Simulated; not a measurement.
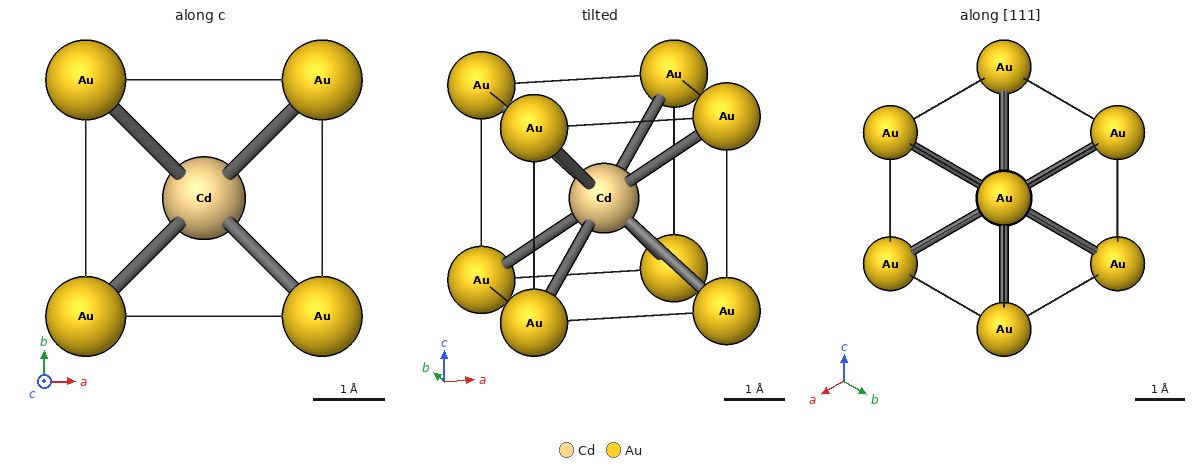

A ball-and-stick rendering, viewed along the c axis, slightly off an axis and along [111]. The parallelepiped is the conventional unit cell.

Unit-cell dimensions: a = 3.34 Å, b = 3.34 Å, c = 3.34 Å, α = 90.00°, β = 90.00°, γ = 90.00°.

Pairs joined by sticks: Au–Cd up to 3.24 Å (cut-off distances).

**Which compound is drawn?**

CdAu. The cell holds 1 Cd, 1 Au, counting shared atoms by their share.

**Determine the space group.**

Pm-3m (No. 221), with Cd on 1b and Au on 1a.

**Give the prototype.**

Caesium chloride (CsCl, B2) type.

**Give the coordination environment of Cd.**

Each Cd has eight Au in a cubic arrangement at about 2.9 Å.

**What is the topology of the bonding, in broad terms?**

The bonds build a three-dimensional framework.

The structure was taken from a measured structure from the Crystallography Open Database. Earlier steps of the study may have refined or changed the cell and positions. It was run through an electronic-structure code as a DFT input.

A run of the PBEsol single point behind this (2 atoms in its input) took 6.6 s on one thread of Arm Neoverse V2, with a peak memory of 0.39 GiB. The host was shared, so the time is rough. The program was a development build.
